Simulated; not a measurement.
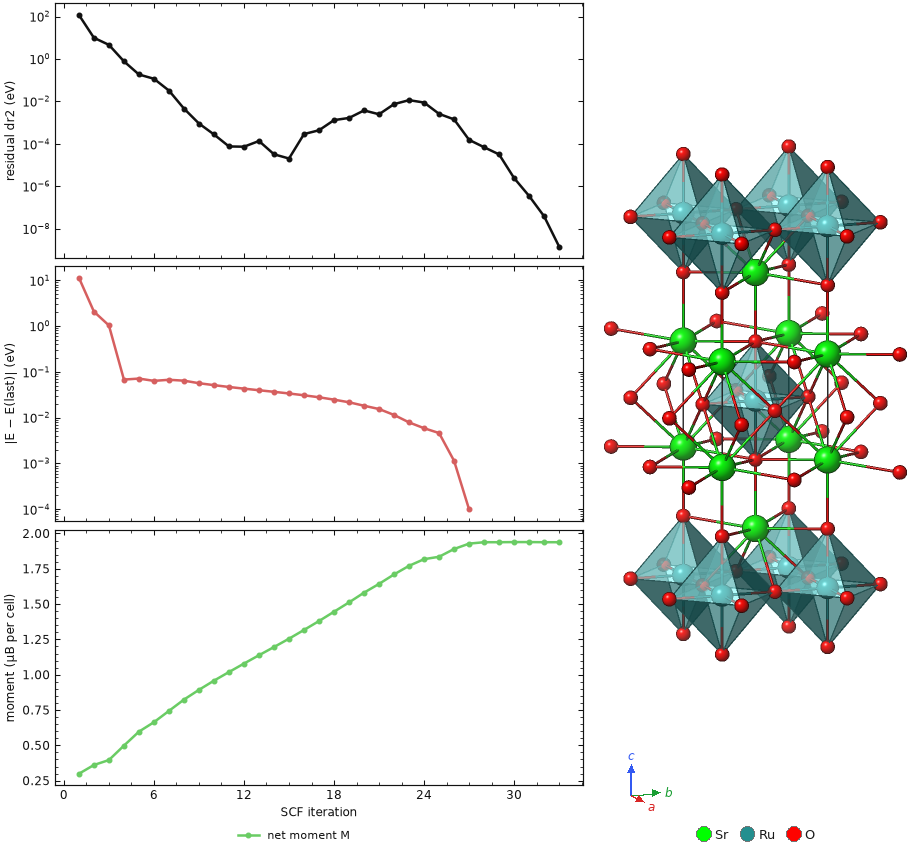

Beside the plot: the structure in its conventional cell.

Plot: SCF iterations of a calculation: density residual dr2, distance of the Harris–Foulkes energy from its last value, magnetic moments. Sr2RuO4 (I4/mmm, 7 atoms in the cell); the program, DFT, PBE+U, PAW, plane waves, scalar-relativistic; cutoff 420 eV, 5×5×7 k-mesh, Fermi–Dirac smearing of 0.05 eV, collinear spins, U = 1.5 eV on Ru d. Setting under test: the moments of the best typed start, symmetry off, no search for lower states. Energy differences below 3 × 10⁻⁶ eV aren't drawn. dr2 is the charge part; the magnetisation has a residual of its own.

Converged, in 33 iterations. The residual falls unevenly and jumps up by a factor of two or more 4 times on the way down. The program keeps the magnetisation out of the quasi-Newton mixer until iteration 24 and then restarts the mixer with it. The residual starts near 100 and ends near 10⁻⁹ eV. The net moment goes from 0.3 to 1.9 μB per cell.

The run behind this (7 atoms in its input) took 5.3 min of wall time on 2 threads of Arm Neoverse N1, with a peak memory of 0.78 GiB. The host was shared with other jobs. The program was a development build.
